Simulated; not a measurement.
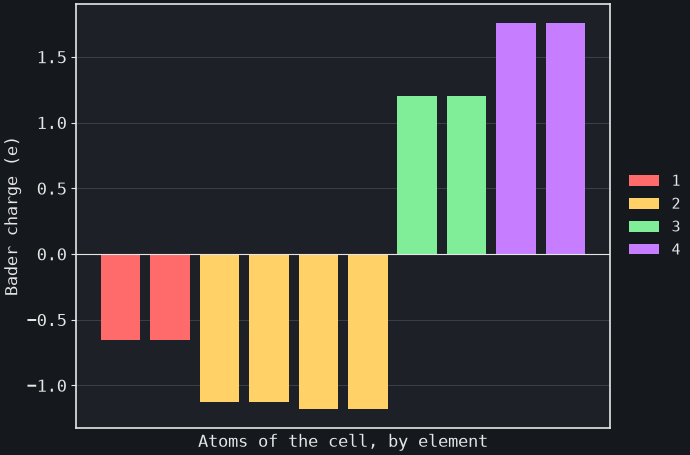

Bader charges of the atoms (positive: electrons lost).

Structure: CdBiClO2, space group P2_1/m (No. 11), 10 atoms in the cell.

Computed with an electronic-structure code: DFT with PBEsol, PAW plane waves, no spin polarisation, 4×6×5 k mesh.

Question: Which number is which element?

Answer: 1 is Cl; 2 is O; 3 is Cd; 4 is Bi. The Bader charges are Bi +1.76 e, Cd +1.20 e, Cl −0.65 e and O from −1.18 to −1.12 e.

The atoms aren't at rest in this cell (largest force 1.1 eV/Å), so the relaxed material can differ. Spin-orbit coupling is left out, which matters for Bi.

The run behind this (10 atoms in its input) needed 2 min on one thread (processor not recorded). The program was a development build.
